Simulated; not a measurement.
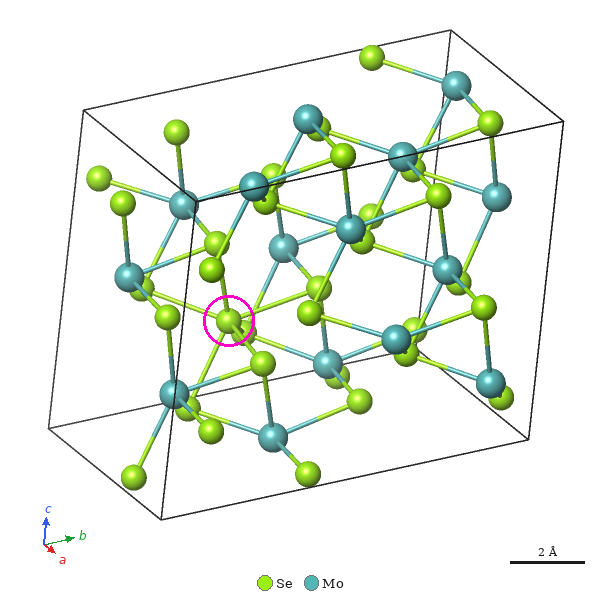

Ball-and-stick drawing of the structure, looking slightly off an axis. Atoms at the boundary of the supercell (the box) are drawn once for each face, edge or corner they touch. The host is MoSe$_{2}$, in a cell of 39 sites, and the cell is neutral. A ring marks the defect's site.

Q: Identify the point defect.

A: Selenium on a molybdenum site (an antisite). It is bonded to six Se in a trigonal prismatic arrangement at about 2.6 Å. Some metal-metal contacts may not be counted.

The atoms were relaxed in the host's cell with DFT PBE, scalar-relativistic, plane waves, PAW.

The PBE relaxation behind this (39 atoms in its input) needed 2.8 min of wall time on 4 threads of AMD EPYC 7B13 (Zen 3), with a peak memory of 3.3 GiB. The machine was shared with other jobs. The program was a development build.
